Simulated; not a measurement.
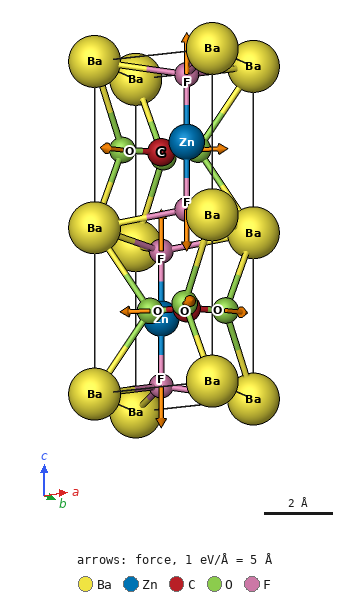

Starting geometry of crystalline BaZnCO3F2 (set up in P6_3/m) with the computed forces as orange arrows. The picture is a ball-and-stick view of the cell of the calculation, seen from a free direction.

Computed with an electronic-structure code, DFT, PBE, plane-wave PAW, default files, scalar-relativistic. Set-up: plane-wave cutoff 420 eV; k-point mesh 5 × 5 × 3; occupations fermi dirac; smearing width 0.02 eV; no spin polarisation; atoms relaxed in a fixed cell; force threshold 0.02 eV/Å; at most 60 steps.

Q: Is this structure relaxed? If not, where do the atoms go?

A: It isn't relaxed: the largest force vector, on F atoms, is 0.25 eV/Å. The final displacements follow the starting forces only in part (cosine between the two patterns 0.80). After 3 geometry steps the energy has fallen by 17.5 meV per cell of the calculation. Largest force component: 0.25 eV/Å at the start, 0.0079 eV/Å at the end. The largest moves, 0.032 Å, are those of F atoms. Largest moves by element: F 0.032 Å, O 0.003 Å. Zn and C and Ba stay in place. The lattice vectors keep their values. Some distances before and after: F–Zn 1.998 → 2.030 Å, Ba–F 2.840 → 2.835 Å. The space group stays P6_3/m (No. 176). Cost: 27 s on 1 thread of Intel(R) Xeon(R) Platinum 8488C (Sapphire Rapids) (shared host), peak memory 0.7 GiB.
